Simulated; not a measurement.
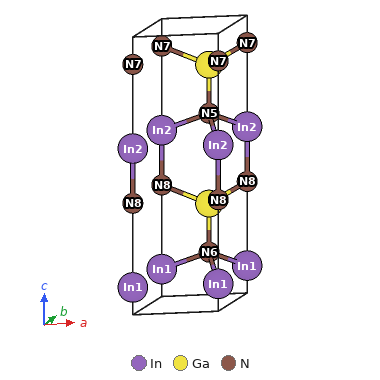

Two computed energy maps of cells of InGaN₂. The picture above is the structure of the first map.

Map 1

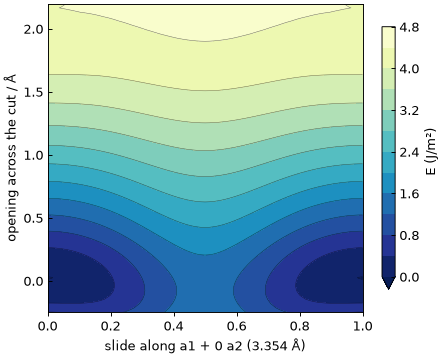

InGaN2 (P3m1, No. 156; 8 atoms in the cell). 
- Rigid slide and opening across a plane, one cut a cell; the plane is (0 0 1) of the conventional cell, and the faces at the cut hold N and In.
- The first coordinate is: slide along a1 + 0 a2 (3.354 Å); the second: opening across the cut.
- Nothing is relaxed (rigid halves).
- Grid: 6 × 5 points; 20 points were computed and 10 follow by symmetry.
- Points are written as (first, second).
- Energies: J/m², counted from the lowest grid point.
- The band gap closes in part of the range.
- Level of theory: DFT PBEsol, scalar-relativistic, plane waves, PAW. Settings: cutoff 520 eV, k-mesh 11×11×3 in the order of the run's cell vectors, gaussian smearing 0.03 eV, no spin polarisation.

Drawn: filled contours. Between grid points the surface is interpolated.

Map 2

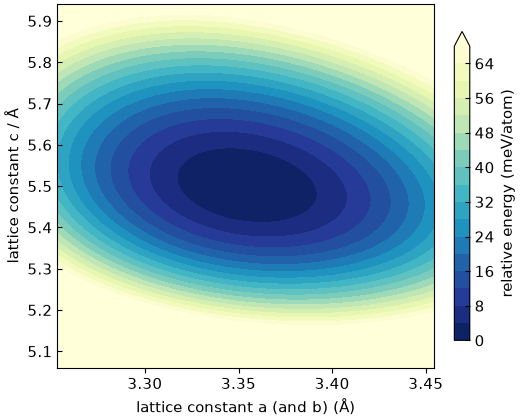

InGaN2 (P3m1, No. 156; 4 atoms in the cell). The energy is mapped over the lattice constants a and c of the conventional cell. The first coordinate is: lattice constant a (and b); the second: lattice constant c. Nothing is relaxed (fractional coordinates fixed). The scan uses a 7 × 7 grid. Points are written as (first, second). Energies: meV/atom, counted from the lowest grid point. The band gap closes in part of the range. The calculation used DFT PBEsol, scalar-relativistic, plane waves, PAW. Settings: cutoff 520 eV, k-mesh 12×12×6 in the order of the run's cell vectors, gaussian smearing 0.03 eV, no spin polarisation.

The picture shows filled contours, one colour for all values above the top of the scale. Between grid points the surface is interpolated.

Question: Summarise the maps one by one.

Answer: Map 1: The lowest grid point is at (0.000, 0.00 Å). It is the only kind of minimum in the scanned range. The highest grid point, (0.500, 2.20 Å), lies 4.46 J/m² above the lowest. On the interpolated surface the easiest way out of the lowest well to its copy in the next cell or period passes a barrier of about 1.4 J/m².
Map 2: The lowest grid point is at (3.354 Å, 5.501 Å). No other kind of well shows on this grid. The highest grid point, (3.253 Å, 5.061 Å), lies 194 meV/atom above the lowest. Round the minimum the valley is somewhat tilted: raising lattice constant a (and b) shifts the best value of lattice constant c downwards (coupling k₁₂/√(k₁₁k₂₂) about 0.2).

Question: Maps 1, 2 start from a relaxed reference structure. Do they show a way to lower its energy?

Answer: No. In each of them the reference is the lowest point, within the accuracy of the grid, so it is stable against the distortions scanned (other distortions weren't tried).

PAW datasets: the set soft_1.

Timing: of two timed runs behind this (inputs of 4 to 8 atoms), the shorter took 15 min of wall time and the longer 38 min, on 1 to 2 threads of Arm Neoverse N1 or Intel Xeon Platinum 8175M (Skylake/Cascade Lake). Launch command of the longer: `dft run input.yaml --threads 2 --pin off --max-ram 4096MiB --backend cpu --events-out ev --progress --plain --runs-dir out`. The hosts were shared, and the program was a development build.
